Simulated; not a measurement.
```cif
data_structure
_symmetry_space_group_name_H-M 'P 1'
_symmetry_Int_Tables_number 1
_cell_length_a 5.0597
_cell_length_b 5.0597
_cell_length_c 5.5411
_cell_angle_alpha 90.000
_cell_angle_beta 90.000
_cell_angle_gamma 120.000
_cell_volume 122.85
loop_
_atom_site_label
_atom_site_type_symbol
_atom_site_fract_x
_atom_site_fract_y
_atom_site_fract_z
_atom_site_occupancy
Si1 Si 0.00000 0.51817 0.16667 1
Si2 Si 0.48183 0.48183 0.50000 1
Si3 Si 0.51817 0.00000 0.83333 1
O1 O 0.58350 0.75336 0.69786 1
O2 O 0.75336 0.58350 0.30214 1
O3 O 0.83014 0.24664 0.96881 1
O4 O 0.41650 0.16986 0.63548 1
O5 O 0.16986 0.41650 0.36452 1
O6 O 0.24664 0.83014 0.03119 1
```

Space group P3₁21; a cell that goes back to a database of computed crystals (as listed there, or changed since), not necessarily the ambient phase; computed pressure about −5 GPa in this cell.

Level of theory: DFT r2SCAN, scalar-relativistic, plane waves, PAW.

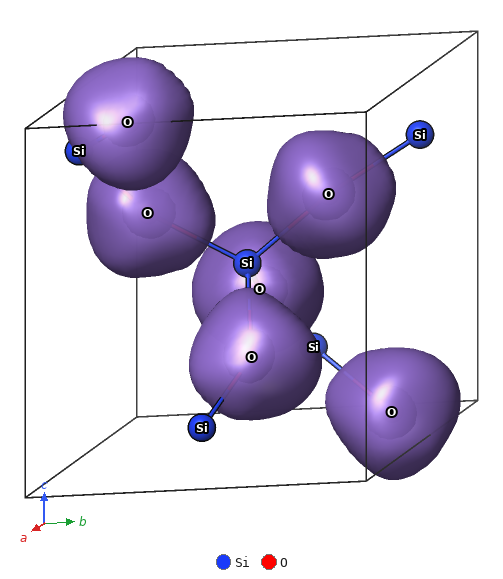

SiO2. Isosurface of the ELF at 0.7 (purple), seen slightly off an axis. Core shells and regions of very low density are left out. Sticks mark near contacts.

Core electrons are frozen (PAW), and the valence fields are smoothed inside the atomic spheres.

**Describe the localisation domains.**

The ELF exceeds this value in six regions on O in which the atom's valence shell and bonds are merged, counted in one cell of 9 atoms. Any copies at cell faces, edges or corners count once.

Values along some short contacts:
Si–O (1.63 Å): the ELF peaks at about 0.85 between the atoms; a short, strongly polar bond.

**Does the calculation give a band gap?**

It is gapped, with a Kohn–Sham gap of 6.3 eV at the computed k-points, an upper bound to the gap of this method.

A run of the r2SCAN single point behind this (9 atoms in its input) took 7.2 s of wall time on 2 threads of Intel Xeon 6975P-C (Granite Rapids), with a peak memory of 0.69 GiB. The command was `dft run input.yaml --threads 2 --pin off --max-ram 5120MiB --backend cpu --events-out ev --progress --plain --runs-dir out`. The host was shared, so the time is rough. The program was a development build.
